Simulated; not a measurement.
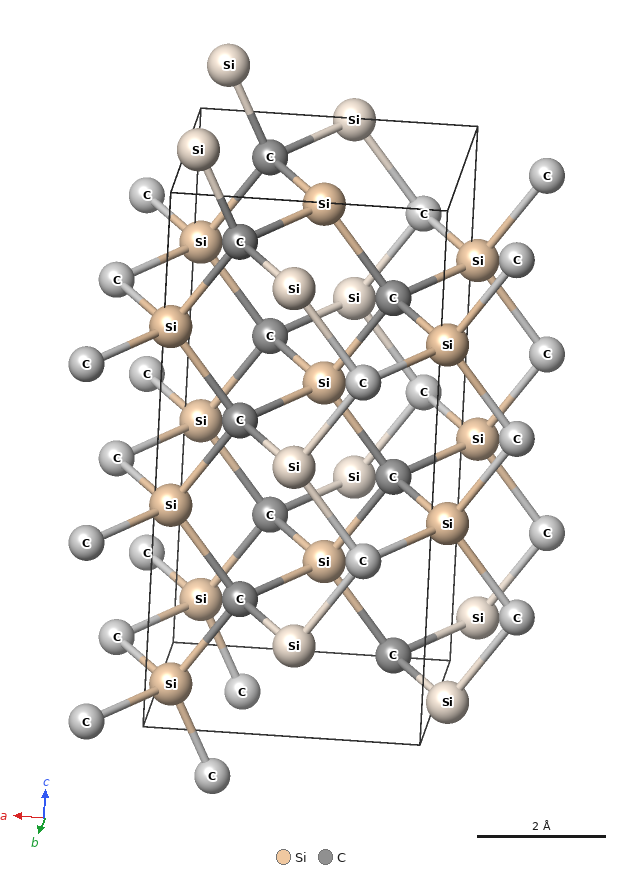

We look at a ball-and-stick model of the crystal from a general direction. Thin lines show the conventional unit cell, with boundary atoms drawn in all their periodic places. Outside the box, the atoms bonded to those within are drawn, in fainter colours.

SiC, space group Pm (No. 6), a = 4.38 Å, b = 3.10 Å, c = 9.30 Å, α = 90.00°, β = 92.70°, γ = 90.00°.

Setup: DFT PBE, scalar-relativistic, plane waves, PAW; a 420 eV plane-wave basis, k-points about 0.24 Å⁻¹ apart, Gaussian smearing of 0.05 eV, no spin polarisation.

What is the band gap, if any?

A semiconductor at this level, with a gap of 0.89 eV on the k-mesh (the true edges may lie between mesh points, so the gap can be somewhat smaller).

What is the pressure at this volume?

The computed pressure is 2.6 GPa (compressed: it would expand). The stress isn't hydrostatic: its largest component is 8.0 GPa in size.

It goes back to a structure as deposited in the Crystallography Open Database. The cell was then strained or its atoms displaced on purpose. The program was used for an electronic-structure calculation on it.

At this level of theory the run's own cell isn't at rest (forces up to 5.5 eV/Å), so its distances can differ from those at equilibrium, the more so the softer the solid.

The PBE single point behind this (12 atoms in its input) took 4.8 s of wall time on 2 threads of Intel Xeon 6975P-C (Granite Rapids), with a peak memory of 0.51 GiB. Launch command: `dft run input.yaml --threads 2 --pin off --max-ram 5120MiB --backend cpu --events-out ev --progress --plain --runs-dir out`. The host was shared, so the time is rough. The program was a development build.
